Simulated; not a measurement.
System: zincblende GaN, space group F-43m (No. 216), 2 atoms in the primitive cell, relaxed with r2SCAN.

```cif
data_structure
_symmetry_space_group_name_H-M 'P 1'
_symmetry_Int_Tables_number 1
_cell_length_a 3.1805
_cell_length_b 3.1805
_cell_length_c 3.1805
_cell_angle_alpha 60.000
_cell_angle_beta 60.000
_cell_angle_gamma 60.000
_cell_volume 22.75
loop_
_atom_site_label
_atom_site_type_symbol
_atom_site_fract_x
_atom_site_fract_y
_atom_site_fract_z
_atom_site_occupancy
Ga1 Ga 0.00000 0.00000 0.00000 1
N1 N 0.75000 0.75000 0.75000 1
```

PBE, built-in PAW set, no spin polarisation, no spin-orbit coupling, 10×10×10 k mesh, 420 eV cutoff.

What does the calculation give for the electronic structure? The path is Γ–X–U|K–Γ–L–W–X.

The material is gapped. The gap along this path is 1.76 eV and direct: both edges lie at Γ. Three bands meet at the valence-band top at Γ: it is triply degenerate (spin aside). The direct gaps are 1.76 eV at Γ, 6.08 eV at X and 5.66 eV at L.

LDA, GGA and most meta-GGA functionals understate gaps. The cell is at 6 GPa in this functional. The usual form of GaN is wurtzite.

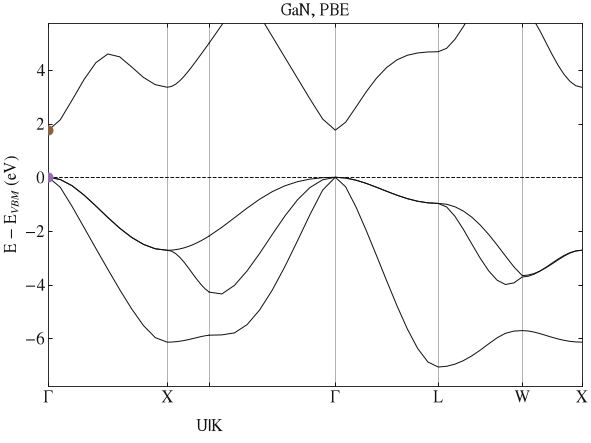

Band structure. Energies are counted from the top of the valence band.

Timing: the PBE band structure behind this (2 atoms in its input) took 1.3 s (wall time) on 2 threads of Arm Neoverse V2, with a peak memory of 0.28 GiB. Launch command: `dft run input.yaml --threads 2 --pin off --max-ram 2211MiB --backend cpu --events-out ev --progress --plain --runs-dir out`. The host was shared, and the program was a development build.
